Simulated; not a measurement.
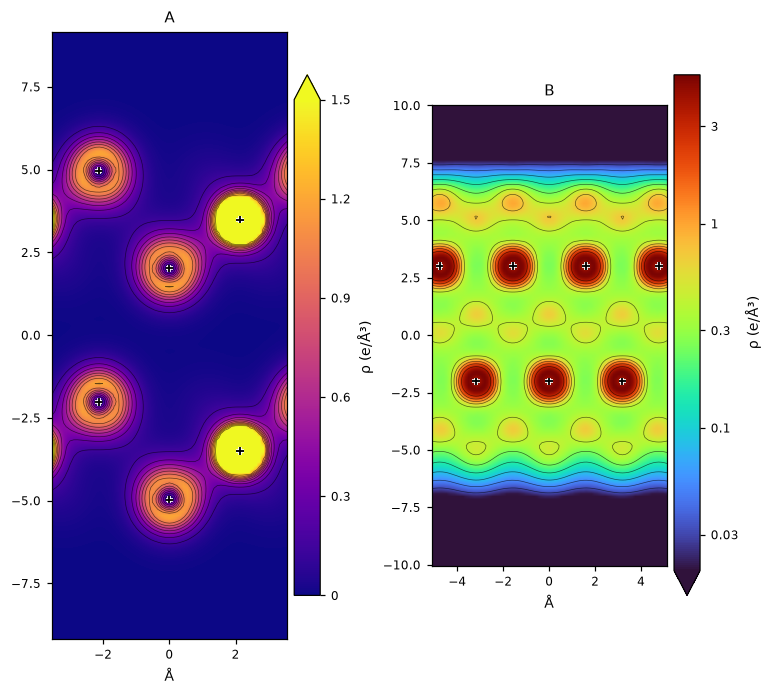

The valence charge density (pseudo) of 2 systems, each on a plane through atoms (crosses mark nuclei in the plane).

These are results of an electronic-structure code, DFT PBE, scalar-relativistic, plane waves, PAW, not measurements.

System 1: W (slab), the (010) plane of the calculation cell, a cut from vacuum to vacuum. 

System 2: SnS₂ (slab), the (110) plane of the calculation cell, a cut from vacuum to vacuum. 

```yaml
crystal:
  lattice:
    - [3.70181, 0.00000, 0.00000]
    - [-1.85091, 3.20586, 0.00000]
    - [0.00000, 0.00000, 43.53276]
  atoms:
    - { symbol: S, position: [0.66667, 0.33333, 0.38584] }
    - { symbol: Sn, position: [0.00000, 0.00000, 0.41980] }
    - { symbol: S, position: [0.33333, 0.66667, 0.45376] }
    - { symbol: S, position: [0.66667, 0.33333, 0.54624] }
    - { symbol: Sn, position: [0.00000, 0.00000, 0.58020] }
    - { symbol: S, position: [0.33333, 0.66667, 0.61416] }
```

Which map belongs to which system?

Panel A is system 2, SnS₂: the plane holds S and Sn. Sn–S (2.60 Å): ρ at the midpoint is about 0.43 e/Å³. Panel B is system 1, W: the plane holds W.

Wall times: PBE cell relaxation (6 atoms), 1.8 min on 2 threads of Intel Xeon Platinum 8259CL (Skylake/Cascade Lake); PBE relaxation (13 atoms), 6.9 min on 2 threads of Intel Xeon 6975P-C (Granite Rapids). The times give a sense of scale, and aren't a controlled comparison. The hosts were shared with other jobs. The program was a development build.
